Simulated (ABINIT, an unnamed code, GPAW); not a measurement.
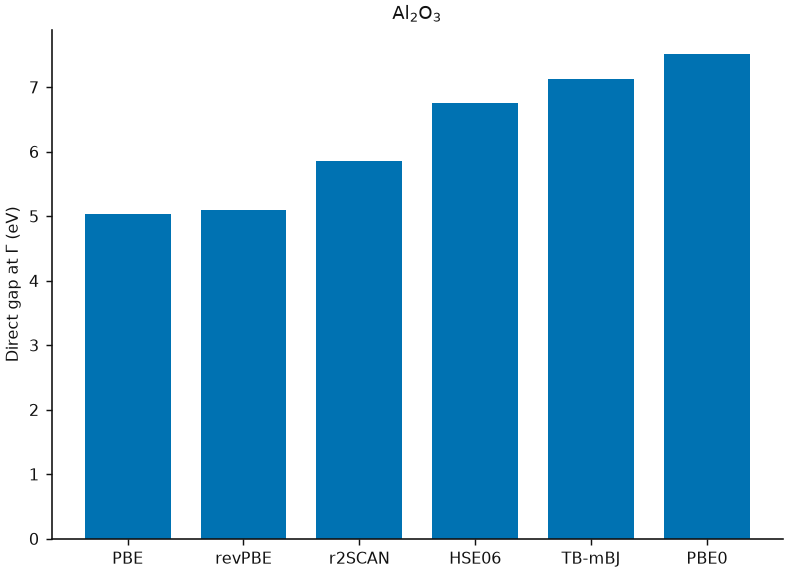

Direct gap at Γ, by several methods on one cell of Al$_{2}$O$_{3}$, space group P-6m2 (No. 187), 5 atoms in the cell; a = 2.884 Å, c = 9.337 Å (hexagonal axes). All runs are without spin-orbit coupling and carry no moments. The smallest gap is indirect or lies off these points.

How do the methods rank at Γ?

Answer. From low to high: PBE 5.03, revPBE 5.10, r2SCAN 5.85, HSE06 6.75, TB-mBJ 7.12, PBE0 7.51 eV. Too close to rank are PBE against revPBE (different programs, potentials, meshes and cutoffs).

| method | program | Γ (eV) |
| --- | --- | --- |
| PBE | unnamed code | 5.03 |
| revPBE | GPAW | 5.10 |
| r2SCAN | unnamed code | 5.85 |
| HSE06 | unnamed code | 6.75 |
| TB-mBJ | ABINIT | 7.12 |
| PBE0 | unnamed code | 7.51 |

Settings. PBE: unnamed-code PAW, 11×11×3 k mesh, 420 eV cutoff, Fermi-Dirac smearing of 0.05 eV (unnamed code). revPBE: the program's PAW data sets (release 1.2.1) made for this functional, 6×6×2 k mesh, 680 eV cutoff, Fermi-Dirac smearing of 0.01 eV (GPAW 26.7.0). r2SCAN: unnamed-code PAW, 11×11×3 k mesh, 500 eV cutoff, Fermi-Dirac smearing of 0.05 eV (unnamed code). HSE06: unnamed-code PAW, 8×8×2 k mesh, 420 eV cutoff, Fermi-Dirac smearing of 0.05 eV (unnamed code). TB-mBJ: JTH PAW LDA v2.0, 8×8×2 k mesh, 762 eV cutoff, Fermi-Dirac smearing of 0.05 eV (ABINIT 10.8.3 (patched build)). PBE0: unnamed-code PAW, 8×8×2 k mesh, 420 eV cutoff, Fermi-Dirac smearing of 0.05 eV (unnamed code).

These are six of the 9 methods that were run on this cell. The runs come from different programs and meshes, which adds differences of its own. The usual form of Al2O3 is corundum. r2SCAN, HSE06, TB-mBJ and PBE0: the PAW data sets were made with another functional. LDA, GGA and most meta-GGA functionals understate gaps. revPBE: the k mesh is coarse. TB-mBJ: the constant c of TB-mBJ comes from the pseudo density here, which moves gaps by up to 0.3 eV between sets of potentials. Over all k points computed the smallest gap is 4.79 eV in PBE, 4.87 eV in revPBE, 5.63 eV in r2SCAN, 6.54 eV in HSE06, 7.05 eV in TB-mBJ and 7.29 eV in PBE0, and a mesh with an odd division can miss a smaller one.

Wall-clock times with 5 atoms in the input: PBE single point in the unnamed code, 5 s on 2 threads; r2SCAN band structure in the unnamed code, 13 s on 2 threads; PBE0 band structure in the unnamed code, 47 s on one NVIDIA H100 GPU, with 2 threads; HSE06 band structure in the unnamed code, 79 s on one NVIDIA H100 GPU, with 2 threads. They ran on 2 threads of various AMD EPYC, Arm Neoverse and Intel Xeon processors, plus one NVIDIA H100 GPU for 2 of the runs. The times give a sense of scale, and aren't a controlled comparison. The hosts were shared, so the times are rough. The unnamed code was a development build.
